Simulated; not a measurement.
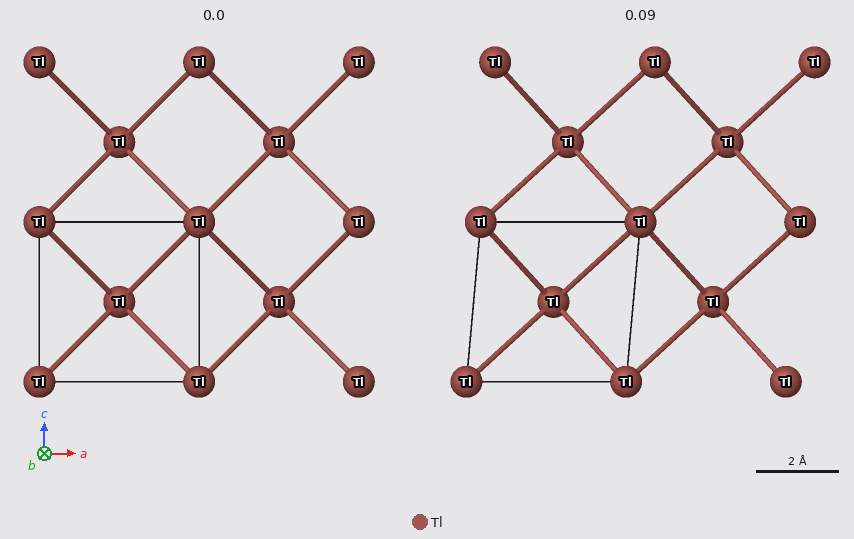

A crystal of Tl (set up in Im-3m), under shear of c along a (cell held, atoms fixed by symmetry), with energies (extrapolated to zero smearing) counted from the relaxed crystal, which is the row at zero. The picture shows the first and the last member. The picture is a ball-and-stick view of the cell of the calculation, repeated 2 × 1 × 2 with one cell outlined, seen along the b axis.

Computed with an electronic-structure code: DFT r2SCAN, scalar-relativistic, plane waves, PAW. Settings: plane-wave cutoff 500 eV; k-point mesh 14 × 14 × 14; occupations gaussian; smearing width 0.1 eV; no spin polarisation.

| strain | energy (meV/atom) | a (Å) | c (Å) |
| --- | --- | --- | --- |
| 0.0 | 0.00 | 3.916 | 3.916 |
| 0.015 | 0.49 | 3.916 | 3.917 |
| 0.03 | 1.65 | 3.916 | 3.918 |
| 0.045 | 3.05 | 3.916 | 3.920 |
| 0.06 | ? | ? | ? |
| 0.09 | 9.99 | 3.916 | 3.932 |

> Fill in the missing row.

A parabola through three neighbouring rows (0.03, 0.045, 0.09) gives, with Lagrange weights, (−0.5000)(1.65) + (1.3333)(3.05) + (0.1667)(9.99) = 4.91 meV/atom. The calculation gives 4.88 meV/atom (a = 3.916 Å, c = 3.923 Å). The estimate is 0.03 meV/atom too high. From the first member to the last: Tl–Tl 3.391 → 3.496 Å, Tl–Tl 3.391 → 3.293 Å.

The whole series:

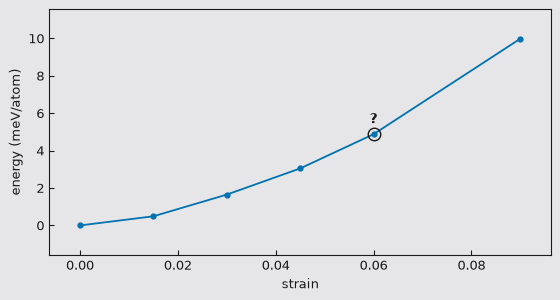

Whether another phase lies lower wasn't checked.

Time and hardware: 6 of the runs behind this (r2SCAN single point; inputs of 2 atoms) needed 16 s to 1.7 min of wall time each (median 1.7 min), on one thread of Arm Neoverse V1. Launch command: `dft run input.yaml --threads 1 --pin off --max-ram 2560MiB --backend cpu --events-out ev --progress --plain --runs-dir out`. The hosts were shared, so the times are rough. The program was a development build.
